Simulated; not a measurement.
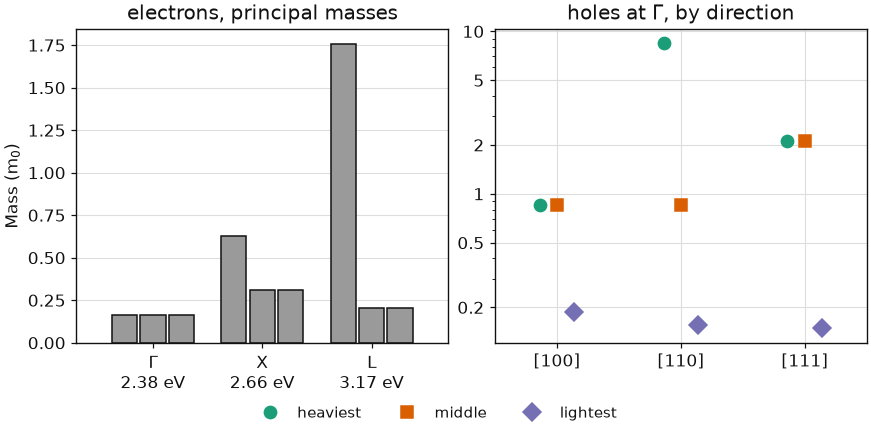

Effective masses at the band extrema of zincblende MgTe, space group F-43m, 2 atoms in the primitive cell, in a cell relaxed beforehand (cubic a = 6.370 Å), in units of the free-electron mass, from finite differences of the levels. Left, the three principal masses of each conduction valley, with its energy above the valence top; right, the masses of the bands that meet at the valence top.

Level of theory: LDA, all-electron LAPW, no spin polarisation, no spin-orbit coupling, 6×6×6 k mesh, fixed occupations.

What are the masses of the lowest valley?

It lies at Γ, 2.38 eV above the valence top, and is isotropic with m* = 0.161.

How do the hole masses depend on direction?

Along [100] 0.852, 0.852 and 0.187; along [110] 8.49, 0.851 and 0.156; along [111] 2.13, 2.13 and 0.148.

| valley | energy (eV) | valleys | m1 | m2 | m3 |
| --- | --- | --- | --- | --- | --- |
| Γ | 2.38 | 1 | 0.161 | 0.161 | 0.161 |
| X | 2.66 | 3 | 0.625 | 0.307 | 0.307 |
| L | 3.17 | 4 | 1.76 | 0.204 | 0.204 |

Spin-orbit coupling is left out, which matters for Te. LDA, GGA and most meta-GGA functionals understate gaps. The usual form of MgTe is wurtzite or NiAs-type. Without spin-orbit coupling the bands that meet at the top aren't the heavy and light holes of experiment. An understated gap makes light masses too light.

The run behind this (2 atoms in its input) took 14 s of wall time on one thread of Arm Neoverse V1, with a peak memory of 0.25 GiB. Launch command: `dft run input.yaml --threads 1 --pin off --max-ram 3072MiB --backend cpu --events-out ev --progress --plain --runs-dir out`. The host was shared, so the time is rough. The program was a development build.
